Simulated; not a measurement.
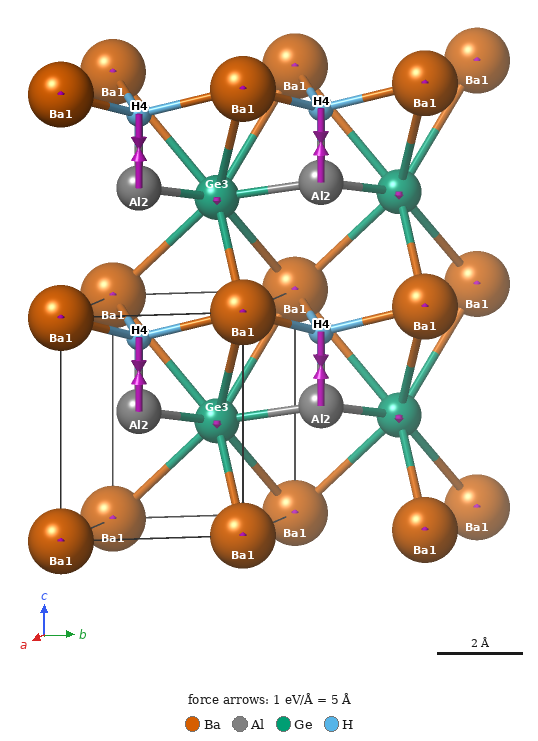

A changed version of a symmetric starting cell of BaAlGeH, with the computed forces as purple arrows. Besides, all lengths are scaled by +2.0 % (volume +6.3 %). The picture is a ball-and-stick view of the cell of the calculation, repeated 1 × 2 × 2 with one cell outlined, seen slightly off an axis.

Level of theory: DFT r2SCAN, scalar-relativistic, plane waves, PAW. Settings: plane-wave cutoff 500 eV; k-point mesh 9 × 9 × 6; occupations gaussian; smearing width 0.02 eV; no spin polarisation.

Describe the distortion and the response.

The atoms keep their fractional coordinates. No relaxation follows. The starting cell wasn't computed here and needn't be at equilibrium, so pressure and forces aren't due to the change alone. The pressure is −2.7 GPa (not all of it need come from the change, since the unchanged cell can be under pressure at this level too). The principal stresses (compression positive) are −1.9 GPa along c and −3.0 GPa across it. The largest force is 0.2 eV/Å, on Al2, along +c. Near-neighbour distances before and after: Ba–Ge 3.791 → 3.869 Å, Ba–Ge 3.454 → 3.524 Å, Ba–H 2.598 → 2.651 Å, Al–Ge 2.547 → 2.599 Å. The space group stays P3m1 (No. 156).

The r2SCAN single point behind this (4 atoms in its input) took 44 s (wall time) on one thread (processor not recorded). Launch command: `dft run input.yaml --threads 1 --pin off --max-ram 1331MiB --backend cpu --events-out ev --progress --plain --runs-dir out`. The program was a development build.
